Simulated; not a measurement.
Run report: ZrS, single-point calculation

System: ZrS (slab, 8 atoms in the cell).
Method: DFT PBE+D3(BJ), scalar-relativistic, plane waves, PAW, no spin polarisation.

The structure derives from an entry of the Crystallography Open Database. It belongs to a series of runs on one base structure; here: the substrate alone at its places in the stack. Figures and captions count atoms from 1; the log counts them from 0 in places.

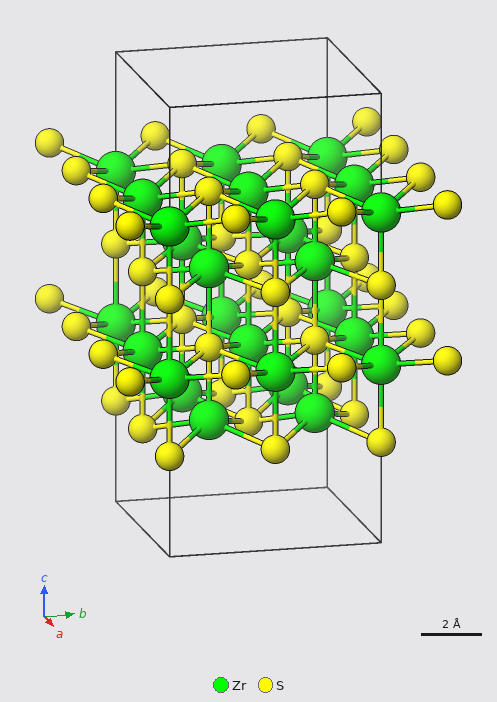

Fig. 1: The structure (ball-and-stick view of the 2 × 2 repeat of the cell, with the vacuum cut short, seen slightly off an axis; bonded neighbours outside the cell are drawn too). An atom can appear more than once, as a periodic image. Near neighbours in the periodic cell (some may lie outside the picture): Zr has 5 S at 2.52 to 2.67 Å; S has 5 Zr at 2.66 to 2.69 Å; Zr has 6 S at 2.63 to 2.76 Å; S has 6 Zr at 2.52 to 2.76 Å.

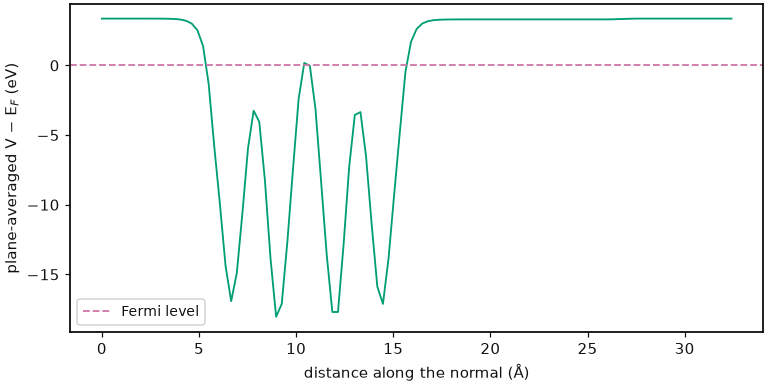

Fig. 2: Plane average of the electrostatic potential energy of an electron across the cell, from the Fermi level. The vacuum level lies 3.30 eV above the Fermi level on the upper side and 3.36 eV on the lower.

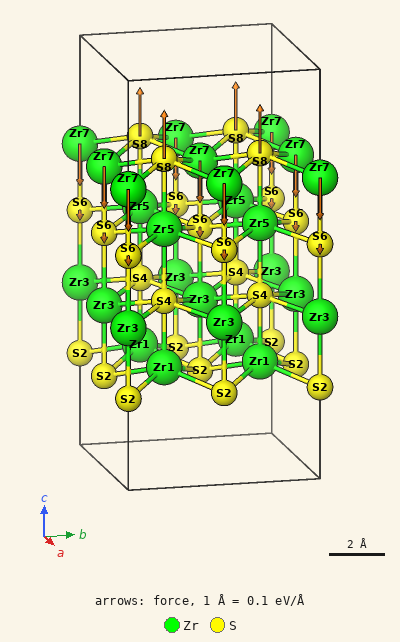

Fig. 3: Forces on the atoms as orange arrows (ball-and-stick view of the 2 × 2 repeat of the cell, with the vacuum cut short, seen slightly off an axis; atoms are numbered from 1 in the order of the input); the smallest are left out. The largest act on S8 (0.19 eV/Å); Zr7 (0.16 eV/Å). The geometry is not a stationary point of this energy.

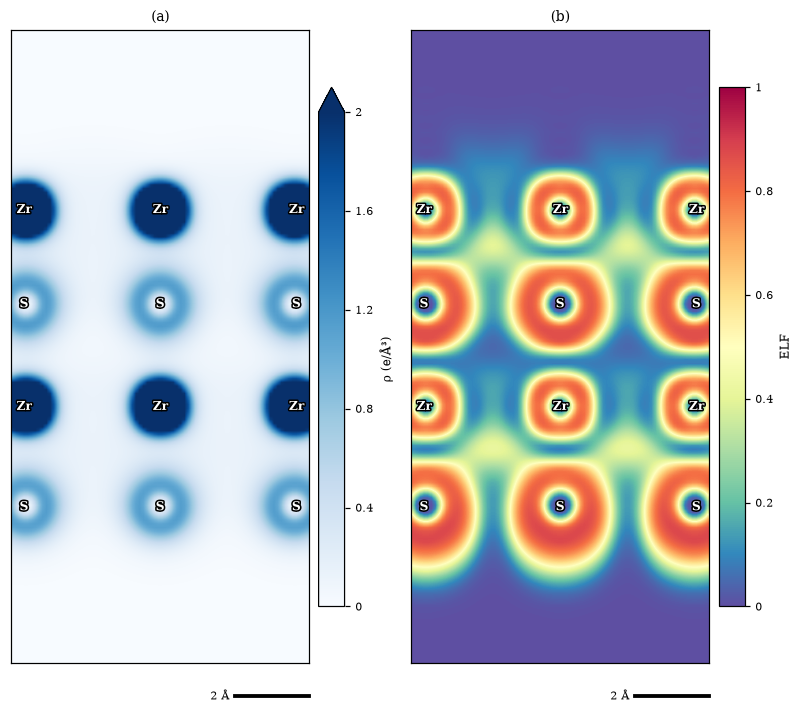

Fig. 4: (a) valence pseudo-density; (b) ELF on the (100) plane of the calculation cell, a cut from vacuum to vacuum. The section cuts through S and Zr sites. Zr–S (2.53 Å): ρ at the midpoint is about 0.4 e/Å³; the ELF is about 0.25 at the midpoint (a polar contact without a shared pair, in a metal). Zr–S (2.69 Å): ρ is about 0.31 e/Å³ halfway; the ELF is about 0.25 at the midpoint (a polar contact without a shared pair, in a metal). Zr–S (2.76 Å): ρ is about 0.25 e/Å³ halfway; the ELF is about 0.20 at the midpoint; a polar contact without a shared pair, in a metal. The density dies away to nearly zero in the vacuum. The strong features right at Zr lie inside the PAW spheres (semicore, d or f shells) and say nothing about bonding. The fields are those of the smooth PAW valence density.

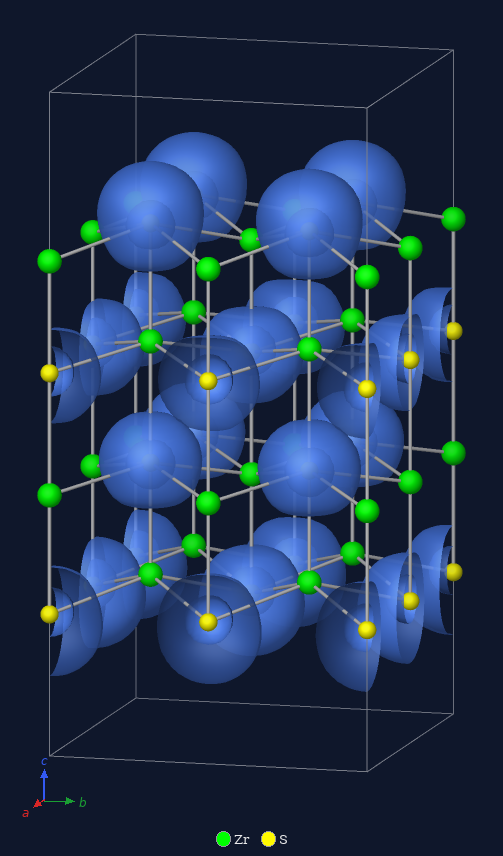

Fig. 5: Isosurface of the electron localisation function at 0.7 (blue), seen slightly off an axis. Only the valence region is drawn (cores and ρ < 0.01 e/Å³ removed). Sticks mark near contacts. Along the contacts the grid gives the following. Zr–S (2.52 Å): the ELF is about 0.25 at the midpoint; a polar contact without a shared pair, in a metal. Zr–S (2.63 Å): the ELF is about 0.25 at the midpoint (no shared pair; the contact is polar).

The input and output of the run follow.

The input
```yaml
crystal:
  lattice:
    - [3.6542083367, 0.0, 0.0]
    - [0.0, 3.6542083367, 0.0]
    - [0.0, 0.0, 32.5547509065]
  atoms:
    - { symbol: Zr, position: [0.5, 0.5, 0.2115074467] }
    - { symbol: S, position: [0.0, 0.0, 0.1912381505] }
    - { symbol: Zr, position: [0.0, 0.0, 0.273849495] }
    - { symbol: S, position: [0.5, 0.5, 0.2890587898] }
    - { symbol: Zr, position: [0.5, 0.5, 0.3733297358] }
    - { symbol: S, position: [0.0, 0.0, 0.3585099943] }
    - { symbol: Zr, position: [0.0, 0.0, 0.4361352864] }
    - { symbol: S, position: [0.5, 0.5, 0.4551410237] }
basis:
  ecutwfc: 420
kpoints:
  mp_grid: { grid: [10, 10, 1] }
hamiltonian:
  xc: pbe
  dispersion: d3bj
scf:
  occupations: { method: gaussian, width: 0.1 }
output:
  forces: true
  stress: true
  eigenvalues: true
  write_density: true
  write_potential: true
  elf: true
  volumetric_format: npy
efield:
  axis: 3
  dipole_correction: true
  ramp_width: 0.04
```

Launch command:
```bash
dft run input.yaml --threads 4 --pin off --max-ram 10240MiB --backend cpu --events-out ev --progress --plain --runs-dir out
```

What the program printed
```
Engine: dft, x86_64-unknown-linux-gnu
Pseudopotentials: kind: paw
Pseudopotential: Zr, paw, valence charge 12, recommended cutoff 420 eV (normal), Zr.paw
Pseudopotential: S, paw, valence charge 6, recommended cutoff 420 eV (normal), S.paw
Functional definition: PBE
  parameter kappa = 0.804
  parameter beta = 0.06672455060314922
  exchange = pbe_x(kappa = kappa, mu = beta*pi^2/3)
  correlation = pbe_c(beta = beta)
Crystal: 8 atoms, lattice volume = 434.711 Å³
Basis set: ecut = 420 eV, 8501 PW (Γ), exchange–correlation on 50×50×450 points (8 copies of the dense FFT grid, shifted against one another)
Bands: 44, of which v1, the nominal top of the filled ones, is band 36 counted from 1 (35 counted from 0)
Symmetry: 8 space group operations
Space group: P4mm (ITA 99), of the structure as read, at distance tolerance 7.6e-5 Å
k-points: 21 of 100
Non-local potential: Zr, projectors of the file, l = 0: 3, l = 1: 2, l = 2: 2, l = 3: 2
Non-local potential: S, projectors of the file, l = 0: 2, l = 1: 2, l = 2: 2
PAW form: soft (Blöchl's): semilocal exchange-correlation on the pseudo side does not see the compensation charge
PAW one-centre angular grid: Zr, 590 points (default); XC on 64 Gauss nodes
PAW one-centre angular grid: S, 110 points (default); XC on 64 Gauss nodes
Initial density: superposition of atomic densities (neutral atoms: chi_scale 0, normalization atom), corrected by the library's trained network
Initial wavefunctions: pseudopotential atomic-orbital guess
Functional: x = pbe(κ = 0.804, μ = 0.2195149727645171), c = pbe(β = 0.06672455060314922)
SCF iter   1: F=—  HF=-20358.091675 eV  |F-HF|=—  |Δ(HF+E_count)|=         —  Δρ=3.65e-3  dr2=5.22e-1  ethr=1.77e-3  p=0.004 e·Å  D=1.54e-3 V/Å  ΔV_dip=-0.05 eV  dr2_dipole=1.62e-3  V_vac-E_F(+/−)=3.85/3.90 eV  ⟨swp⟩=9.0  Hψ=4478  notcnv=0
efield: sawtooth ramp at fractional position 0.8032 (placed from the atoms, in the widest stretch of the axis that holds none; the zero of the levels goes with the place), width 0.0400; the density the first Hamiltonian is built on has a dipole p = 0.004 e·Å; the dipole correction subtracts the counter field D = 1.54e-3 V/Å, which shifts the + side's vacuum level by -0.05 eV against the − side's; the planar-averaged density in the ramp window peaks in size at 1.1e-6 e/Å³
preconditioner: auto → LDOS  [metal: Δε(μ)=0.046 eV  Ē_g=7.472 eV  σ=0.100 eV  W_gap=0.25  n_scr=64 (ndim 8)  ℏωp=11.3 eV  f_vac=0.627  D(μ)=5.22/eV (n_scr^D=14)  β→1.0]
SCF iter   2: F=—  HF=-20358.064331 eV  |F-HF|=—  |Δ(HF+E_count)|=   2.73e-2  Δρ=1.25e-3  dr2=2.32e-2  ethr=7.26e-4  p=0.007 e·Å  D=3.00e-3 V/Å  ΔV_dip=-0.10 eV  dr2_dipole=5.45e-4  V_vac-E_F(+/−)=3.15/3.24 eV  ⟨swp⟩=2.6  Hψ=1339  notcnv=0  defer=32
SCF iter   3: F=—  HF=-20358.062674 eV  |F-HF|=—  |Δ(HF+E_count)|=   1.66e-3  Δρ=5.34e-4  dr2=4.75e-3  ethr=3.22e-5  p=0.003 e·Å  D=1.25e-3 V/Å  ΔV_dip=-0.04 eV  dr2_dipole=2.31e-7  V_vac-E_F(+/−)=3.34/3.38 eV  ⟨swp⟩=2.4  Hψ=1622  notcnv=0  defer=32
SCF iter   4: F=—  HF=-20358.062251 eV  |F-HF|=—  |Δ(HF+E_count)|=   4.22e-4  Δρ=1.30e-4  dr2=2.13e-4  ethr=6.60e-6  p=0.004 e·Å  D=1.72e-3 V/Å  ΔV_dip=-0.06 eV  dr2_dipole=3.67e-6  V_vac-E_F(+/−)=3.30/3.36 eV  ⟨swp⟩=2.0  Hψ=1230  notcnv=0  defer=32
SCF iter   5: F=—  HF=-20358.062253 eV  |F-HF|=—  |Δ(HF+E_count)|=   1.33e-6  Δρ=4.19e-5  dr2=1.93e-5  ethr=2.95e-7  p=0.004 e·Å  D=1.64e-3 V/Å  ΔV_dip=-0.05 eV  dr2_dipole=1.45e-8  V_vac-E_F(+/−)=3.30/3.36 eV  ⟨swp⟩=2.8  Hψ=1687  notcnv=0  defer=32
SCF iter   6: F=—  HF=-20358.061766 eV  |F-HF|=—  |Δ(HF+E_count)|=   4.87e-4  Δρ=1.34e-5  dr2=1.71e-6  ethr=2.68e-8  p=0.004 e·Å  D=1.68e-3 V/Å  ΔV_dip=-0.05 eV  dr2_dipole=1.89e-9  V_vac-E_F(+/−)=3.30/3.36 eV  ⟨swp⟩=2.0  Hψ=1391  notcnv=0  defer=16
SCF iter   7: F=-20358.061767 eV  HF=-20358.061767 eV  |F-HF|=4.53e-8  |Δ(HF+E_count)|=   1.12e-6  Δρ=3.24e-6  dr2=5.27e-8  ethr=1.39e-10  p=0.004 e·Å  D=1.69e-3 V/Å  ΔV_dip=-0.05 eV  dr2_dipole=2.03e-9  V_vac-E_F(+/−)=3.30/3.36 eV  ⟨swp⟩=17.3  Hψ=8712  notcnv=0
SCF 1 converged in 7 iterations: F = -20358.061767 eV  dr2 = 5.27e-8
  greatest PAW one-centre occupation: 0.996 electrons in one spin orbital (limit 2), on the Zr atom at site 4 (counted from 0), in its partial waves of l = 0
WARN: The input density's exchange-correlation potential varies sharply where the density is thin. Do not read a vacuum level from v_tot or v_xc, or from such a field of the output density. On a cell that repeats whose density bears no net charge and no dipole along the vacuum's axis use v_es (v_loc + v_h of the components); under efield.dipole_correction with no amplitude use v_es + v_field, which holds any external_charges[].barrier, or the levels of the report's work_function block, which leave it out; under a non-zero efield.amplitude the vacuum is tilted and has no level; on a cell that repeats and bears such a dipole with no correction it is tilted too, and efield.dipole_correction with no amplitude gives each side of its ramp a level where efield: is served; in a cell that repeats whose density bears a net charge (total_charge, or a fill off its count) it is curved and has none; of a slab under crystal.periodic whose density bears no net charge use v_es, which has a level on each side, short of where the two are joined; of another it falls or rises all the way out and has none; of a slab beside external_charges read slab_vacuum_level instead, which it has where they leave it neutral. The grid or the basis barely resolves most such structure, and the values can differ between equally converged runs; as a rule a tighter scf.convergence.dr2_threshold does not remove it. Where the density itself ripples (under the LDA too) a higher basis.ecutwfc lessens it. The files hold the spikes' plane waves up to the density's cutoff. Files: v_tot and the like, and their columns of v_z.tsv (output.write_potential); v_xc and the like, and their columns of v_comp_z.tsv (output.write_potential_components); where files of the output density stand in their place, no point of their own thin density is over the threshold below, and this is of outcome.potential() and, of a run that writes arrays (npy), the arrays of these names. Measured: with its Gaussian average of σ = 0.25 Å subtracted twice, the exchange-correlation potential is over 0.1 eV at 59 of the grid points where the equally averaged density (valence and model cores) is under 1e-3 e/Å³, and 0.142 eV at the most among them, at an averaged density of 3.0e-7 e/Å³. See output.write_potential in the manual, Limitations
SCF converged after 7 iterations
Free energy (F): -20358.061767 eV
Harris-Foulkes:  -20358.061767 eV  (|F-HF|=4.53e-8)
Internal energy: -20358.034036 eV  (E = F + TS)
E sigma→0 (E₀):  -20358.047902 eV
Entropy (-TS):   -0.027731 eV (-3.466 meV/atom)
Fermi energy:    2.557448 eV
Dipole field:    D = 0.001726 V/Å  (p = 0.004148 e·Å, saw-weighted, corrected)
Work function:   Φ+ = 3.3018 eV   Φ− = 3.3580 eV
Levels:          The Fermi level and band energies are counted from a zero that moves with the ramp; work functions are not
--- Per-component energies (eV) ---
  E_band       = -1130.820445
  E_kinetic    = 1772.033158
  E_local      = -91895.849706  (includes V_loc(G=0)·N_el)
  E_nonlocal   = 431.526026
  E_hartree    = 45012.386148
  E_xc         = -1041.309062
  E_vxc        = -1122.232332  (∫ρ·V_xc dr)
  E_paw        = -14217.526456  (= ΣΔE_a)
  E_vpaw       = -341.075591  (= ΣTr[D̂ρ^β])
  E_aug_tail   = 0.000105  (compensation charges beyond the density's cutoff)
  E_efield     = 0.000004  (sawtooth field / dipole correction)
  E_vefield    = -0.001786  (∫n·V_field dr)
  E_ewald      = 39583.874212
  E_disp       = -3.168463  (pairwise vdW)
  E_smearing   = -0.027731  (= −TS)
  E_closure    = 0.000000  (closes the sum)
  Σ components = -20358.061767   (vs F -20358.061767, Δ=0.00e0)
--- Forces (eV/Å), atoms counted from 1 ---
  atom   1  Zr     0.00000000     0.00000000    -0.00273199
  atom   2  S     -0.00000000     0.00000000    -0.00224234
  atom   3  Zr    -0.00000000     0.00000000    -0.01597215
  atom   4  S      0.00000000     0.00000000     0.02304043
  atom   5  Zr     0.00000000     0.00000000     0.01591870
  atom   6  S      0.00000000     0.00000000    -0.04206206
  atom   7  Zr     0.00000000     0.00000000    -0.16332811
  atom   8  S      0.00000000     0.00000000     0.18738994
  max |Σ_I F_I| component: 1.24e-5 eV/Å
--- Stress (GPa, compression-positive) ---
       -3.026662       0.000000      -0.000000
        0.000000      -3.026662       0.000000
       -0.000000       0.000000       0.072041
  P = ⅓ Tr σ = -1.9938 GPa (-19.938 kbar)
--- Band table (eV; the first three rows and the last of 21) ---
  k-point 0: bands = ["-47.2017", "-47.1990", "-47.0669", "-47.0569", "-25.3965", "-25.3882", "-25.2685", "-25.2685", "-25.2622", "-25.2622", "-25.1206", "-25.0637", "-25.0637", "-25.0542", "-25.0542", "-25.0537", "-12.9595", "-12.2305", "-11.9233", "-11.8785", "-4.2228", "-2.7975", "-2.5287", "-1.9995", "-1.9995", "-1.9160", "-1.0423", "-1.0423", "-0.8812", "-0.8812", "-0.7622", "-0.7622", "-0.6398", "-0.3921", "1.2017", "1.5704", "2.0426", "2.0426", "2.3413", "2.4886", "2.6076", "2.6076", "3.1405", "3.6740"]
  k-point 1: bands = ["-47.1998", "-47.1972", "-47.0668", "-47.0568", "-25.4001", "-25.3951", "-25.3001", "-25.2910", "-25.2616", "-25.2556", "-25.0992", "-25.0837", "-25.0707", "-25.0658", "-25.0566", "-25.0391", "-12.8787", "-12.1639", "-11.8637", "-11.8196", "-4.1798", "-3.0614", "-2.5535", "-2.3108", "-2.1347", "-1.7733", "-1.4676", "-1.4274", "-1.3909", "-1.2985", "-1.0705", "-0.9978", "-0.1066", "0.1780", "1.5431", "1.8858", "1.9480", "1.9910", "2.4877", "2.5523", "2.7766", "2.8598", "3.1587", "3.8787"]
  k-point 2: bands = ["-47.1947", "-47.1923", "-47.0666", "-47.0565", "-25.4272", "-25.4151", "-25.3645", "-25.3438", "-25.2421", "-25.2372", "-25.1135", "-25.1092", "-25.0725", "-25.0663", "-25.0641", "-25.0248", "-12.6542", "-11.9926", "-11.7022", "-11.6576", "-4.0738", "-3.7766", "-2.8319", "-2.5720", "-2.4454", "-2.3642", "-2.1130", "-1.9228", "-1.8518", "-1.7593", "-1.5133", "-1.4479", "0.6860", "0.9203", "1.9014", "1.9548", "2.3591", "2.4543", "2.6058", "2.6150", "3.1843", "3.4628", "3.7998", "3.9877"]
  k-point 20: bands = ["-47.1710", "-47.1694", "-47.0563", "-47.0458", "-25.4657", "-25.4657", "-25.4552", "-25.4552", "-25.3012", "-25.2976", "-25.1762", "-25.1762", "-25.1623", "-25.1623", "-25.1102", "-25.1070", "-12.0701", "-12.0660", "-11.4499", "-11.3925", "-3.8627", "-3.8627", "-2.8720", "-2.8481", "-2.6274", "-2.6274", "-2.6072", "-2.6072", "-2.2003", "-2.2003", "-1.5527", "-1.5519", "0.0362", "0.0362", "0.7831", "0.7831", "3.8468", "3.8553", "4.4978", "4.5096", "5.3215", "5.3238", "5.3480", "5.3548"]
```

Results in brief

- outcome: converged
- electrons treated: 72
- free energy: −20358.0618 eV
- work function, top face: 3.30 eV
- work function, bottom face: 3.36 eV
- Fermi energy: 2.557 eV
- gap on the k-point mesh: none (metallic)
- work function (upper face): 3.30 eV
- largest force (length of the vector): 0.187 eV/Å
- hardware: 4 threads of AMD EPYC (Zen 5), 32 GiB of memory available, shared host
- wall time: 4.4 s (CPU time 17 s)
- peak memory: 1 GiB

The program warns: the exchange-correlation potential is rough where the density is thin.
